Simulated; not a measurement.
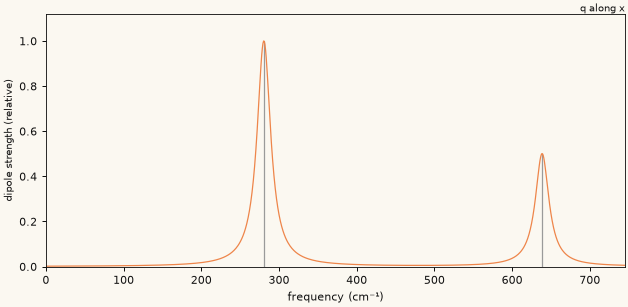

The figure shows the polar optical modes, transverse and longitudinal, approaching the zone centre along x. Lines are broadened by Lorentzians of 21 cm⁻¹ full width; the spectrum is scaled to its strongest line.

Method: optical phonons of an insulator on the approach to the zone centre along x, y and z with the field of polar modes, imaginary frequencies are negative; plane waves with PAW datasets. Level: PBE, no spin polarisation.

**For which of these solids was it computed?**
A. Li₂S, Fm-3m (No. 225), 15.2 Å³/atom
B. CsH, Pm-3m (No. 221), 28.8 Å³/atom
C. BaF₂, Fm-3m (No. 225), 20.0 Å³/atom

B, CsH: strongest line at 280.5, highest clear line at 638.6 cm⁻¹. The others give: BaF₂, strongest line at 172.4, highest clear line at 330.1 cm⁻¹; Li₂S, strongest line at 330.8, highest clear line at 460.1 cm⁻¹.

For CsH, limits of the calculation: response not fully shown to be converged on the k mesh.

Cost: 3 timed runs behind this (PBE phonon) took 26 to 61 s of wall time each, on one thread of Arm Neoverse N1 (where recorded). Some hosts were shared, so the times are rough. The program was a development build.
